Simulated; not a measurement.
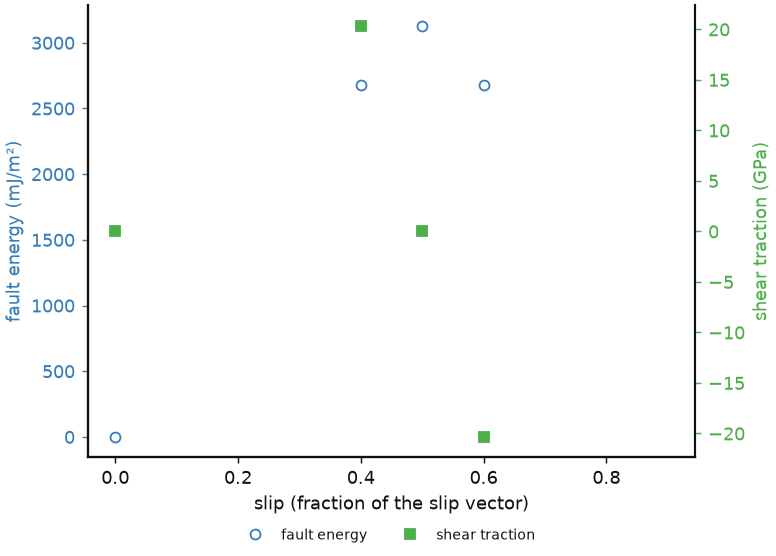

The figure shows the fault energy and shear traction against slip for Al₂Cu, space group Fm-3m (No. 225).

The given structure:
```yaml
crystal:
  lattice:
    - [-2.02736, 2.02736, -2.86699]
    - [-2.02736, -2.02736, 2.86699]
    - [0.00000, 8.10943, 5.73398]
  atoms:
    - { symbol: Al, position: [0.00000, 0.00000, 0.91665] }
    - { symbol: Al, position: [0.33333, 0.66667, 0.24998] }
    - { symbol: Al, position: [0.66667, 0.33333, 0.58332] }
    - { symbol: Al, position: [0.33333, 0.66667, 0.74998] }
    - { symbol: Al, position: [0.66667, 0.33333, 0.08332] }
    - { symbol: Al, position: [0.00000, 0.00000, 0.41665] }
    - { symbol: Cu, position: [0.66667, 0.33333, 0.83332] }
    - { symbol: Cu, position: [0.00000, 0.00000, 0.16665] }
    - { symbol: Cu, position: [0.33333, 0.66667, 0.49998] }
```

Calculation: rigid slide of a crystal across a plane by tilting cell vector c, one fault a cell, unrelaxed, by plane-wave density functional theory with PAW datasets, free energies less that of the undisturbed cell; scalar-relativistic. Level: r2SCAN, no spin polarisation.

wave cutoff 500 eV; k mesh 13×13×5; occupations Gaussian; smearing width 0.15 eV; k shift (0, 0, 0) (mesh steps); start relaxed; height of the cut 0 (fraction of cell vector c); slip vector (1, 1) (multiples of cell vectors a and b).

The points at slip 0.6, 0.7, 0.8 and 0.9 follow from computed ones by symmetry.

The points at slip 0.1, 0.2, 0.3, 0.7, 0.8 and 0.9 are left out of the plot. What values does the calculation give there?

```tsv
slip (fraction of the slip vector)	fault energy (mJ/m²)	shear traction (GPa)
0.1	166.9	8.64
0.2	730.4	19.26
0.3	1682.3	26.22
0.7	1682.3	-26.22
0.8	730.4	-19.26
0.9	166.9	-8.64
```

Time and hardware: 6 of the runs behind this (r2SCAN single point; inputs of 9 atoms) took 61 s to 1.7 min of wall time each (median 90 s), on 2 threads of virtual AMD Turin (Zen 5). Launch command: `dft run input.yaml --threads 2 --pin off --max-ram 5120MiB --backend cpu --events-out ev --progress --plain --runs-dir out`. The hosts were shared, and the program was a development build.
